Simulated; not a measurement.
Here is a crystal structure:

```
CELL_PARAMETERS angstrom
4.88851 0.00000 0.00000
0.00000 5.54342 0.00000
0.00000 0.00000 2.66968
ATOMIC_POSITIONS crystal
Fe 0.50000 0.50000 0.50000
Fe 0.00000 0.00000 0.00000
P 0.32789 0.86671 0.50000
P 0.67211 0.13329 0.50000
P 0.17211 0.36671 0.00000
P 0.82789 0.63329 0.00000
```

Summarise the structure in words.

Chemical formula FeP$_{2}$. Space group: Pnnm (No. 58). Lattice: primitive orthorhombic. The cell has 6 atoms, namely 2 Fe, 4 P. The Fe atoms are each bonded to six P in a distorted octahedral arrangement at 2.20 to 2.21 Å. About every P there are three Fe and one P (2.20 to 2.21 Å to Fe, 2.24 Å to P). Some metal-metal contacts may not be counted. The bonds build a three-dimensional framework.

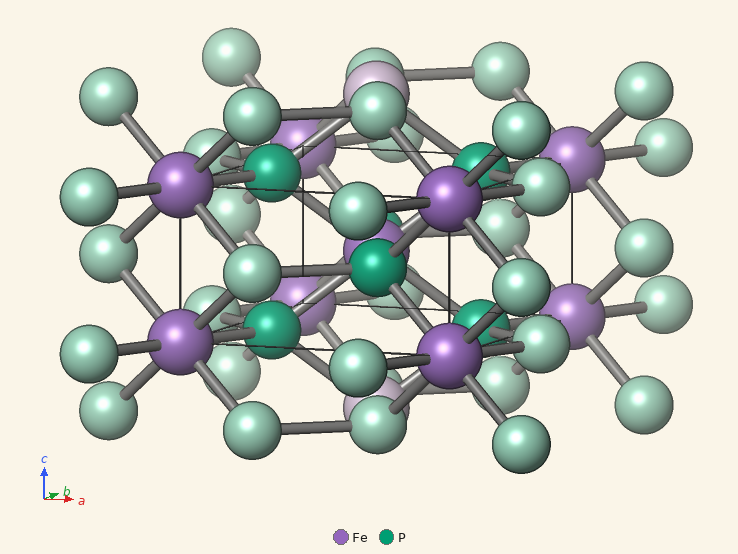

The figure gives a ball-and-stick picture of the atoms, viewed slightly off an axis. One conventional unit cell is framed, with atoms on its boundary repeated. Periodic images bonded to atoms of the box are shown as well, in fainter colours. Colours: iron purple, phosphorus teal.

Provenance: a structure listed in the Materials Project. The picture shows the end point of a geometry optimisation with DFT, LDA, plane waves, PAW.

The LDA relaxation behind this (6 atoms in its input) took 21 s of wall time on 4 threads of Arm Neoverse V1, with a peak memory of 0.46 GiB. The command was `dft run input.yaml --threads 4 --pin off --max-ram 5529MiB --backend cpu --events-out ev --progress --plain --runs-dir out`. The host was shared, so the time is rough. The program was a development build.
